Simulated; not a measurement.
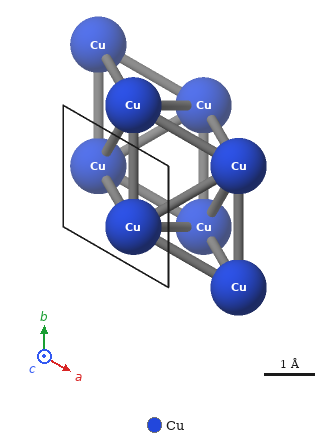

**Figure 1.** The starting structure (ball-and-stick view of the cell of the calculation, repeated 2 × 2 × 1, along the c axis).

## Cu: geometry relaxation

System: Cu (P6₃/mmc, 2 atoms in the cell).
Method: DFT r2SCAN, scalar-relativistic, plane waves, PAW, no spin polarisation.

The structure derives from a Materials Project entry. It belongs to a series of runs on one base structure; here: relaxed at 25 GPa.

Output
```
Engine: dft, x86_64-unknown-linux-gnu
Pseudopotentials: kind: paw
Pseudopotential: Cu, paw, valence charge 19, recommended cutoff 500 eV (meta_gga), Cu.paw
Functional definition: r2SCAN
  parameter k0 = 0.174
  parameter k1 = 0.065
  parameter a1 = 4.9479
  exchange = r2scan_x(k0 = k0, k1 = k1, a1 = a1)
  correlation = r2scan_c
Crystal: 2 atoms, lattice volume = 20.297 Å³
Basis set: ecut = 500 eV, 537 PW (Γ), exchange–correlation on 72×72×120 points (64 copies of the dense FFT grid, shifted against one another)
Bands: 23, of which v1, the nominal top of the filled ones, is band 19 counted from 1 (18 counted from 0)
Symmetry: 24 space group operations
Space group: P63/mmc (ITA 194), of the structure as read, at distance tolerance 2.7e-5 Å
k-points: 222 of 3240
Non-local potential: Cu, projectors of the file, l = 0: 3, l = 1: 2, l = 2: 3, l = 3: 1
PAW form: soft (Blöchl's): semilocal exchange-correlation on the pseudo side does not see the compensation charge
PAW frozen core: Cu, regenerated for the run's functional (the file was generated under x = pbe(κ = 0.804, μ = 0.2195149727645171), c = pbe(β = 0.06672455060314922))
PAW one-centre angular grid: Cu, 590 points (default); XC on 160 Gauss nodes
Initial density: superposition of atomic densities (neutral atoms: chi_scale 0, normalization atom), corrected by the library's trained network
Initial wavefunctions: pseudopotential atomic-orbital guess
Functional: x = r2scan, c = r2scan; τ floored in thin density (d = 2e-4 eV/Å³)
SCF iter   1: F=—  HF=-13262.289984 eV  |F-HF|=—  |Δ(HF+E_count)|=         —  Δρ=3.88e-2  dr2=1.62e-1  dr2_τ=1.08e-3  ethr=1.77e-3  ⟨swp⟩=4.9  Hψ=18888  notcnv=0
preconditioner: auto → none  [metal: Δε(μ)=0.018 eV  Ē_g=12.895 eV  σ=0.100 eV  W_gap=0.10  n_scr=8 (ndim 8)  ℏωp=38.7 eV  f_vac=0.000  D(μ)=0.78/eV (n_scr^D=2)  sad-step TF]
SCF iter   2: F=—  HF=-13262.273171 eV  |F-HF|=—  |Δ(HF+E_count)|=   1.68e-2  Δρ=7.45e-3  dr2=3.09e-3  dr2_τ=2.12e-3  ethr=4.27e-4  ⟨swp⟩=2.0  Hψ=9981  notcnv=0  defer=47
SCF iter   3: F=—  HF=-13262.264554 eV  |F-HF|=—  |Δ(HF+E_count)|=   8.62e-3  Δρ=6.75e-3  dr2=5.80e-3  dr2_τ=4.34e-5  ethr=8.14e-6  ⟨swp⟩=2.0  Hψ=10116  notcnv=0  defer=47
SCF iter   4: F=—  HF=-13262.262966 eV  |F-HF|=—  |Δ(HF+E_count)|=   1.59e-3  Δρ=5.89e-4  dr2=1.28e-5  dr2_τ=6.59e-6  ethr=8.14e-6  ⟨swp⟩=2.0  Hψ=6903  notcnv=0  defer=47
SCF iter   5: F=—  HF=-13262.263038 eV  |F-HF|=—  |Δ(HF+E_count)|=   7.19e-5  Δρ=1.60e-4  dr2=2.68e-6  dr2_τ=1.09e-7  ethr=3.37e-8  ⟨swp⟩=2.0  Hψ=9509  notcnv=0  defer=47
SCF iter   6: F=-13262.263044 eV  HF=-13262.263044 eV  |F-HF|=1.03e-7  |Δ(HF+E_count)|=   5.54e-6  Δρ=3.11e-5  dr2=8.30e-8  dr2_τ=8.24e-9  ethr=2.63e-10  ⟨swp⟩=7.2  Hψ=37348  notcnv=0
SCF 1 converged in 6 iterations: F = -13262.263044 eV  dr2 = 8.30e-8
  greatest PAW one-centre occupation: 1.000 electrons in one spin orbital (limit 2), on the Cu atom at site 1 (counted from 0), in its partial waves of l = 0
relax step   1: F+E_penalty+E_count = -13262.26304390 eV  Δ(F+E_penalty+E_count) = +0.000e0 eV  max|allowed force component| = 6.939e-18 eV/Å  Δτ_max = 0.0000 Å  P = +26.459 GPa  Ω = 20.297 Å³  (6 SCF iters, dr2 threshold 1.00e-7 eV, accepted)
Crystal: 2 atoms, lattice volume = 20.354 Å³
Initial density: handed on by an earlier stage of this run
Initial wavefunctions: those handed on with the density
iter 1 solved again at ethr=6.15e-7 eV; its pass at ethr=3.10e-3 eV (dr2=2.34e-4 eV) is discarded
SCF iter   1: F=—  HF=-13262.272076 eV  |F-HF|=—  |Δ(HF+E_count)|=         —  Δρ=1.38e-3  dr2=2.37e-4  dr2_τ=1.88e-4  ethr=6.15e-7  ⟨swp⟩=2.4  Hψ=23208  notcnv=0
preconditioner: auto → none  [metal: Δε(μ)=0.028 eV  Ē_g=12.703 eV  σ=0.100 eV  W_gap=0.15  n_scr=8 (ndim 8)  ℏωp=38.6 eV  f_vac=0.000  D(μ)=0.82/eV (n_scr^D=2)]
SCF iter   2: F=—  HF=-13262.272401 eV  |F-HF|=—  |Δ(HF+E_count)|=   3.25e-4  Δρ=1.77e-3  dr2=3.20e-4  dr2_τ=2.96e-6  ethr=6.15e-7  ⟨swp⟩=2.0  Hψ=8724  notcnv=0
SCF iter   3: F=—  HF=-13262.272312 eV  |F-HF|=—  |Δ(HF+E_count)|=   8.82e-5  Δρ=5.01e-4  dr2=2.19e-5  dr2_τ=2.30e-7  ethr=6.15e-7  ⟨swp⟩=2.0  Hψ=7145  notcnv=0
SCF iter   4: F=—  HF=-13262.272304 eV  |F-HF|=—  |Δ(HF+E_count)|=   8.35e-6  Δρ=4.66e-5  dr2=9.64e-8  dr2_τ=3.84e-9  ethr=5.26e-10  ⟨swp⟩=7.3  Hψ=38280  notcnv=0
SCF iter   5: F=—  HF=-13262.272305 eV  |F-HF|=—  |Δ(HF+E_count)|=   7.48e-7  Δρ=9.39e-5  dr2=9.31e-7  dr2_τ=2.66e-9  ethr=2.54e-10  ⟨swp⟩=8.9  Hψ=37899  notcnv=0  recentre
SCF iter   6: F=-13262.272305 eV  HF=-13262.272305 eV  |F-HF|=6.72e-8  |Δ(HF+E_count)|=   1.44e-7  Δρ=2.72e-5  dr2=8.12e-8  dr2_τ=1.95e-10  ethr=2.54e-10  ⟨swp⟩=5.2  Hψ=31045  notcnv=0
SCF 2 converged in 6 iterations: F = -13262.272305 eV  dr2 = 8.12e-8
relax step   2: F+E_penalty+E_count = -13262.27230460 eV  Δ(F+E_penalty+E_count) = -9.261e-3 eV  max|allowed force component| = 1.388e-17 eV/Å  Δτ_max = 0.0000 Å  P = +25.658 GPa  Ω = 20.354 Å³  energy of the carried Pulay correction = -3.826e-5 eV  (6 SCF iters, dr2 threshold 2.00e-7 eV, accepted)
Crystal: 2 atoms, lattice volume = 20.401 Å³
iter 1 solved again at ethr=3.89e-7 eV; its pass at ethr=3.10e-3 eV (dr2=1.48e-4 eV) is discarded
SCF iter   1: F=—  HF=-13262.279569 eV  |F-HF|=—  |Δ(HF+E_count)|=         —  Δρ=1.10e-3  dr2=1.49e-4  dr2_τ=1.29e-4  ethr=3.89e-7  ⟨swp⟩=2.6  Hψ=23357  notcnv=0
preconditioner: auto → none  [metal: Δε(μ)=0.025 eV  Ē_g=12.679 eV  σ=0.100 eV  W_gap=0.14  n_scr=8 (ndim 8)  ℏωp=38.6 eV  f_vac=0.000  D(μ)=0.82/eV (n_scr^D=2)]
SCF iter   2: F=—  HF=-13262.279787 eV  |F-HF|=—  |Δ(HF+E_count)|=   2.18e-4  Δρ=1.43e-3  dr2=2.09e-4  dr2_τ=1.88e-6  ethr=3.89e-7  ⟨swp⟩=2.0  Hψ=8774  notcnv=0
SCF iter   3: F=—  HF=-13262.279731 eV  |F-HF|=—  |Δ(HF+E_count)|=   5.67e-5  Δρ=4.15e-4  dr2=1.55e-5  dr2_τ=1.75e-7  ethr=3.89e-7  ⟨swp⟩=2.0  Hψ=7153  notcnv=0
SCF iter   4: F=-13262.279727 eV  HF=-13262.279726 eV  |F-HF|=2.13e-7  |Δ(HF+E_count)|=   4.16e-6  Δρ=2.97e-5  dr2=4.13e-8  dr2_τ=2.01e-9  ethr=5.26e-10  ⟨swp⟩=7.1  Hψ=37488  notcnv=0
SCF 3 converged in 4 iterations: F = -13262.279727 eV  dr2 = 4.13e-8
relax step   3: F+E_penalty+E_count = -13262.27972656 eV  Δ(F+E_penalty+E_count) = -7.422e-3 eV  max|allowed force component| = 1.388e-17 eV/Å  Δτ_max = 0.0000 Å  P = +25.010 GPa  Ω = 20.401 Å³  energy of the carried Pulay correction = -6.973e-5 eV  (4 SCF iters, dr2 threshold 2.00e-7 eV, accepted)
Initial wavefunctions: pseudopotential atomic-orbital guess (no wavefunctions were taken with the density)
iter 1 solved again at ethr=5.78e-10 eV; its pass at ethr=3.10e-3 eV (dr2=2.19e-7 eV) is discarded
SCF iter   1: F=—  HF=-13262.279768 eV  |F-HF|=—  |Δ(HF+E_count)|=         —  Δρ=2.03e-4  dr2=1.81e-7  dr2_τ=1.16e-8  ethr=5.78e-10  ⟨swp⟩=4.5  Hψ=37551  notcnv=0
preconditioner: auto → none  [metal: Δε(μ)=0.028 eV  Ē_g=12.675 eV  σ=0.100 eV  W_gap=0.16  n_scr=8 (ndim 8)  ℏωp=38.6 eV  f_vac=0.000  D(μ)=0.83/eV (n_scr^D=2)]
SCF iter   2: F=—  HF=-13262.279791 eV  |F-HF|=—  |Δ(HF+E_count)|=   2.30e-5  Δρ=1.02e-4  dr2=4.76e-8  dr2_τ=4.79e-7  ethr=4.76e-10  ⟨swp⟩=2.0  Hψ=7563  notcnv=0
SCF iter   3: F=—  HF=-13262.279800 eV  |F-HF|=—  |Δ(HF+E_count)|=   8.79e-6  Δρ=4.35e-6  dr2=9.41e-10  dr2_τ=4.92e-10  ethr=1.25e-10  ⟨swp⟩=2.0  Hψ=9204  notcnv=0
SCF iter   4: F=—  HF=-13262.279800 eV  |F-HF|=—  |Δ(HF+E_count)|=   9.73e-9  Δρ=1.18e-6  dr2=1.51e-10  dr2_τ=1.40e-12  ethr=2.48e-12  ⟨swp⟩=2.3  Hψ=8467  notcnv=0
SCF iter   5: F=-13262.279800 eV  HF=-13262.279800 eV  |F-HF|=1.82e-12  |Δ(HF+E_count)|=  2.00e-11  Δρ=2.80e-7  dr2=6.86e-12  dr2_τ=5.76e-13  ethr=1.00e-12  ⟨swp⟩=5.4  Hψ=22577  notcnv=0
SCF 4 converged in 5 iterations: F = -13262.279800 eV  dr2 = 6.86e-12
relax step   4: F+E_penalty+E_count = -13262.27980007 eV  Δ(F+E_penalty+E_count) = -7.351e-5 eV  max|allowed force component| = 1.850e-17 eV/Å  Δτ_max = 0.0000 Å  P = +25.012 GPa  Ω = 20.401 Å³  stress off target by 1.73e-2 GPa  SCF on the basis re-selected at this cell (its energy is not comparable with the rows above)  (5 SCF iters)
```

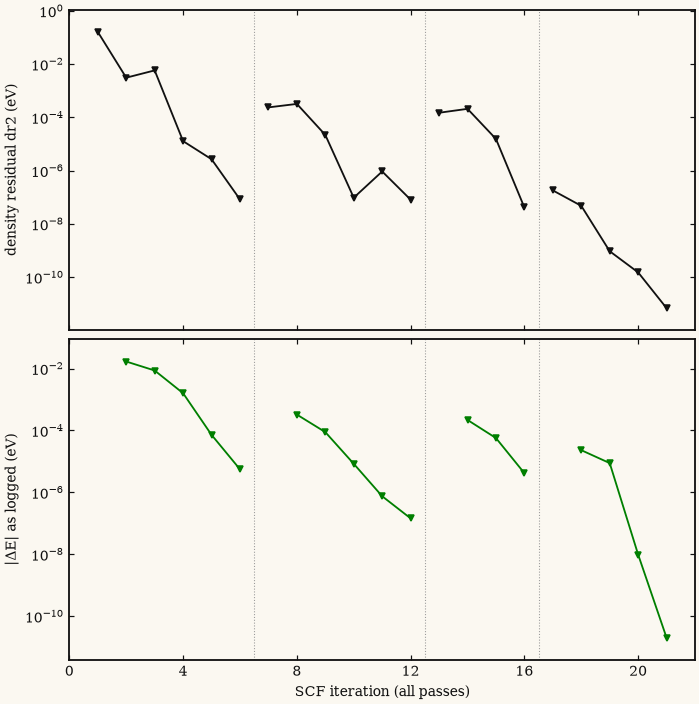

**Figure 2.** Convergence of the self-consistent field: density residual dr2 and size of the energy change against the SCF iteration. The dotted lines part the SCF passes of the relaxation: geometry steps, rejected trials and re-solves on a re-selected basis. The passes take 6, 6, 4 and 5 iterations.

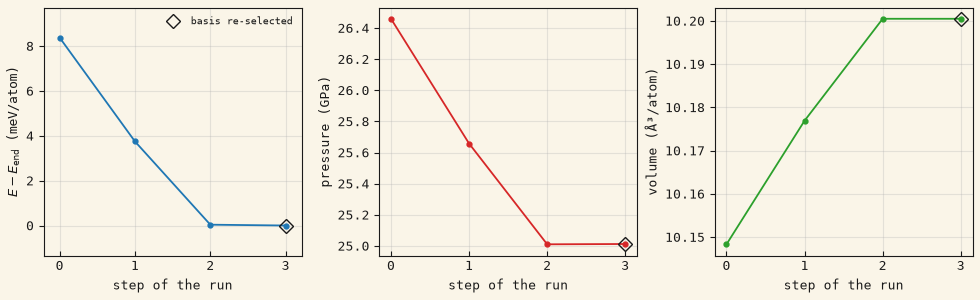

**Figure 3.** Progress of the relaxation, step by step (the first geometry is step 0 here and step 1 in the log). The atoms keep their places relative to the cell (all moves are under 0.005 Å). Over 2 geometry steps the energy falls by 8.3 meV per atom. All forces vanish by symmetry, so only the cell relaxes. The pressure goes from 26.46 to 25.01 GPa. A last SCF at the same geometry on a re-selected plane-wave basis shifts the energy by next to nothing (0.0 meV per atom).

```
basis re-selected at this cell: Δ(F+E_penalty+E_count) = -7.351e-5 eV, ΔP = +0.002 GPa vs the last step (what re-selecting the basis moved, of the pressure what is left beyond the Pulay correction that the steps carried, after the strain that the cell walked since its last selection, with what the two solves' SCF thresholds leave and, on support functions, any second-order correction that the steps lacked; it is no measure of the basis error at this ecutwfc). This SCF's stress stands 1.73e-2 GPa from its target on what of the cell is left free (relax.cell.stress_tol is 8.00e-2 GPa) and its largest allowed force component is 1.85e-17 eV/Å (relax.f_tol is 8.00e-3 eV/Å): within both
SCF converged after 5 iterations
Free energy (F): -13262.279800 eV
Harris-Foulkes:  -13262.279800 eV  (|F-HF|=1.82e-12)
Internal energy: -13262.275672 eV  (E = F + TS)
E sigma→0 (E₀):  -13262.277736 eV
Entropy (-TS):   -0.004128 eV (-2.064 meV/atom)
Fermi energy:    19.886781 eV
--- Per-component energies (eV) ---
  E_band       = -660.944395
  E_kinetic    = 603.452092
  E_local      = -7574.187426  (includes V_loc(G=0)·N_el)
  E_nonlocal   = 789.114695
  E_hartree    = 3366.615886
  E_xc         = -170.152181
  E_vxc        = -253.267924  (∫ρ·V_xc dr)
  E_paw        = -3353.834463  (= ΣΔE_a)
  E_vpaw       = -977.574011  (= ΣTr[D̂ρ^β])
  E_aug_tail   = 0.000314  (compensation charges beyond the density's cutoff)
  E_vtau       = 18.286332  (kinetic-family band-sum trace: ∫τ·v_τ [+ j·A + Jᵃ·Aᵃ] dr)
  E_ewald      = -6922.682372
  E_core_change = -0.602216  (= ΣΔE_core)
  E_smearing   = -0.004128  (= −TS)
  E_closure    = 0.000000  (closes the sum)
  Σ components = -13262.279800   (vs F -13262.279800, Δ=0.00e0)
--- Forces (eV/Å), atoms counted from 1 ---
  atom   1  Cu     0.00000000    -0.00000000    -0.00000000
  atom   2  Cu    -0.00000000     0.00000000     0.00000000
  max |Σ_I F_I| component: 2.31e-18 eV/Å
--- Stress (GPa, compression-positive) ---
       25.009647      -0.000000       0.000000
        0.000000      25.009647       0.000000
        0.000000       0.000000      25.017292
  P = ⅓ Tr σ = 25.0122 GPa (250.122 kbar)
--- Band table (eV; the first three rows and the last of 222) ---
  k-point 0: bands = ["-96.8958", "-96.8679", "-52.8046", "-52.6386", "-52.6386", "-52.6107", "-52.6104", "-52.6104", "8.9943", "13.7656", "16.3161", "16.3830", "16.3830", "16.6549", "16.6549", "17.0103", "17.0103", "17.9643", "17.9643", "18.3985", "24.7322", "43.2913", "44.8950"]
  k-point 1: bands = ["-96.8951", "-96.8686", "-52.7999", "-52.6380", "-52.6380", "-52.6155", "-52.6111", "-52.6111", "9.1000", "13.7110", "16.2922", "16.3601", "16.3601", "16.6315", "16.6315", "17.0640", "17.0640", "17.9588", "17.9588", "17.9710", "25.4107", "43.2826", "44.9987"]
  k-point 2: bands = ["-96.8931", "-96.8706", "-52.7863", "-52.6360", "-52.6360", "-52.6294", "-52.6131", "-52.6131", "9.4141", "13.5019", "16.2255", "16.3167", "16.3167", "16.5686", "16.5686", "17.1204", "17.1966", "17.1966", "17.9373", "17.9373", "27.0559", "42.4892", "43.4854"]
  k-point 221: bands = ["-96.8610", "-96.8610", "-52.7660", "-52.7660", "-52.7273", "-52.7273", "-52.6488", "-52.6488", "15.1758", "15.1758", "15.2479", "15.2479", "15.9312", "15.9312", "17.0038", "17.0038", "18.0123", "18.0123", "24.5363", "24.5363", "26.1945", "26.1945", "28.4025"]
--- Relaxed structure (3 steps of the walk, 3 accepted, 1 SCFs on fresh bases) ---
  F+E_penalty+E_count = -13262.27980007 eV   max|allowed force component| = 1.850e-17 eV/Å   (the final SCF, on the basis selected at the relaxed cell)
  cell:  # Å, volume = 20.4010 Å³
    - [2.4344949488016963, 1.2584086937590497e-33, 4.004027661960613e-34]
    - [-1.2172474744008481, 2.1083344710471654, 1.3512232858510684e-19]
    - [6.53622573811885e-34, 2.546985443065425e-19, 3.974682820717026]
  atoms:
    - { symbol: Cu, position: [0.33333333333333326, 0.6666666666666665, 0.25] }
    - { symbol: Cu, position: [0.6666666666666666, 0.33333333333333326, 0.75] }
```

Trajectory as extended XYZ (Å, eV, eV/Å), 4 frames, from step=1 to step=4
```
2
Lattice="2.4305 0.0000 0.0000 -1.2152 2.1048 0.0000 0.0000 0.0000 3.9675" Properties=species:S:1:pos:R:3:forces:R:3 step=1 energy=-13262.26304 pressure_GPa=26.46
Cu    0.0000    1.4032    0.9919    0.0000   0.0000   0.0000
Cu    1.2152    0.7016    2.9756    0.0000   0.0000   0.0000
2
Lattice="2.4327 0.0000 0.0000 -1.2163 2.1068 0.0000 0.0000 0.0000 3.9714" Properties=species:S:1:pos:R:3:forces:R:3 step=2 energy=-13262.27231 pressure_GPa=25.66
Cu    0.0000    1.4045    0.9929    0.0000   0.0000   0.0000
Cu    1.2163    0.7023    2.9785    0.0000   0.0000   0.0000
2
Lattice="2.4345 0.0000 0.0000 -1.2172 2.1083 0.0000 0.0000 0.0000 3.9747" Properties=species:S:1:pos:R:3:forces:R:3 step=3 energy=-13262.27973 pressure_GPa=25.01
Cu    0.0000    1.4056    0.9937    0.0000   0.0000   0.0000
Cu    1.2172    0.7028    2.9810    0.0000   0.0000   0.0000
2
Lattice="2.4345 0.0000 0.0000 -1.2172 2.1083 0.0000 0.0000 0.0000 3.9747" Properties=species:S:1:pos:R:3:forces:R:3 step=4 energy=-13262.27980 pressure_GPa=25.01
Cu    0.0000    1.4056    0.9937    0.0000   0.0000   0.0000
Cu    1.2172    0.7028    2.9810    0.0000   0.0000   0.0000
```

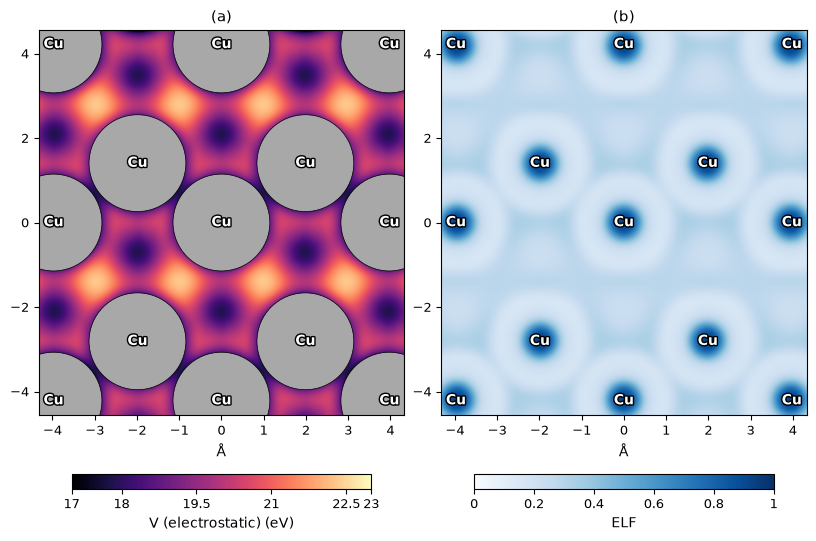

**Figure 4.** (a) electrostatic potential energy of an electron; (b) electron localisation function on the (110) plane of the conventional cell. Grey discs, where drawn, cover atomic cores. Atoms in the plane: Cu. Cu–Cu (2.43 Å): the ELF is about 0.20 at the midpoint (no shared electron pair). The strong features right at Cu lie inside the PAW spheres (semicore, d or f shells) and say nothing about bonding. Outside the cores the potential energy rises away from the atoms and is highest about 1.7 Å from the nearest atoms; outside the discs it spans about 5 eV, and its zero is arbitrary. The plotted fields are those of the smooth pseudo-waves, so they aren't physical inside the PAW spheres.

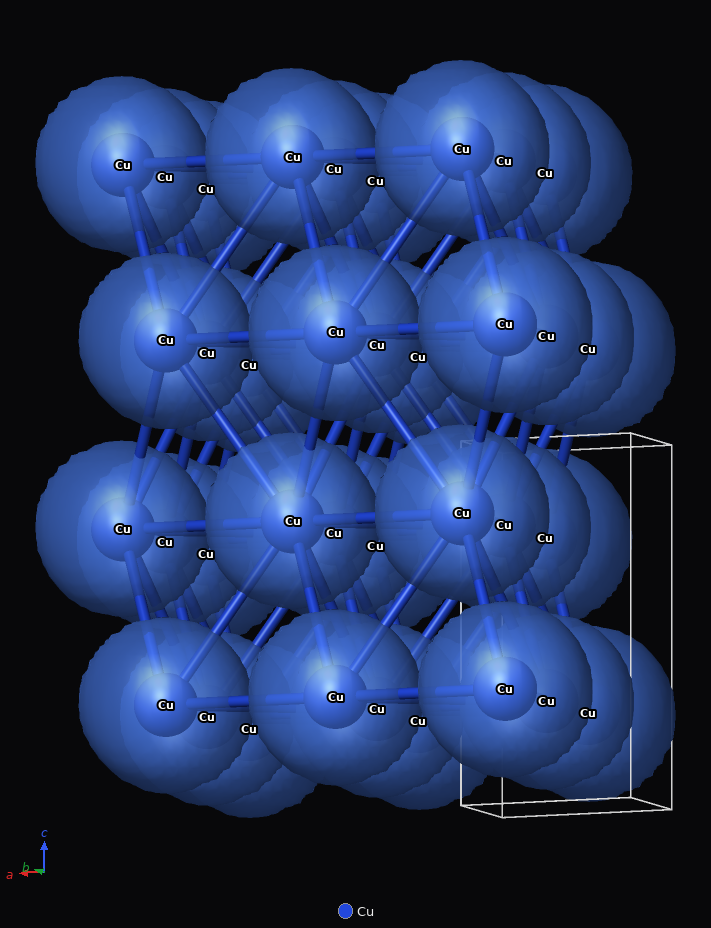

**Figure 5.** Isosurface of the valence electron density at 0.5 e/Å³ (blue), seen at an oblique angle. Sticks mark near contacts. The outline is the cell set on symmetry axes. At this value the density breaks into separate islands; it holds about 90 % of the electrons treated as valence (semicore included). It is pinched off along the Cu–Cu (2.43 Å) contacts. On the grid the lowest density along these lines, outside the cores, is 0.33 e/Å³ (Cu–Cu, 2.43 Å).

This output came from the following input.

Input file
```yaml
crystal:
  lattice:
    - [2.4304572276, 0.0, 0.0]
    - [-1.2152286138, 2.1048377019, 0.0]
    - [0.0, 0.0, 3.967509325]
  atoms:
    - { symbol: Cu, position: [0.3333333333, 0.6666666667, 0.25] }
    - { symbol: Cu, position: [0.6666666667, 0.3333333333, 0.75] }
basis:
  ecutwfc: 500
kpoints:
  mp_grid: { grid: [18, 18, 10] }
hamiltonian:
  xc: r2scan
scf:
  occupations: { method: gaussian, width: 0.1 }
output:
  forces: true
  stress: true
  eigenvalues: true
  write_density: true
  write_potential: true
  elf: true
  volumetric_format: npy
relax:
  adjacent_minimum: "off"
  f_tol: 0.008
  max_steps: 50
  cell: { stress_tol: 0.08, p_target: 25.0 }
```

Command:
```bash
dft run input.yaml --threads 1 --pin off --max-ram 2560MiB --backend cpu --events-out ev --progress --plain --runs-dir out
```

Key numbers

| quantity | value |
| --- | --- |
| outcome | converged |
| space group (tolerance 0.01 Å) | P6₃/mmc (194) |
| electrons treated | 38 |
| free energy | −13262.2798 eV |
| Fermi energy | 19.887 eV |
| gap on the k-point mesh | none (metallic) |
| pressure | 25.01 GPa |
| final volume | 20.40 Å³ |
| largest force (length of the vector) at the end | under 0.001 eV/Å |
| final cell | a = 2.434 Å, b = 2.434 Å, c = 3.975 Å, α = 90.00°, β = 90.00°, γ = 120.00° |
| hardware | 1 thread of Intel Xeon @ 2.50GHz (Skylake/Cascade Lake), 189 GiB of memory available, shared host |
| wall time | 1.7 min |
| peak memory | 0.47 GiB |

Remarks

The cell was relaxed to the target pressure of the input; what is minimised is then the enthalpy E + pV.
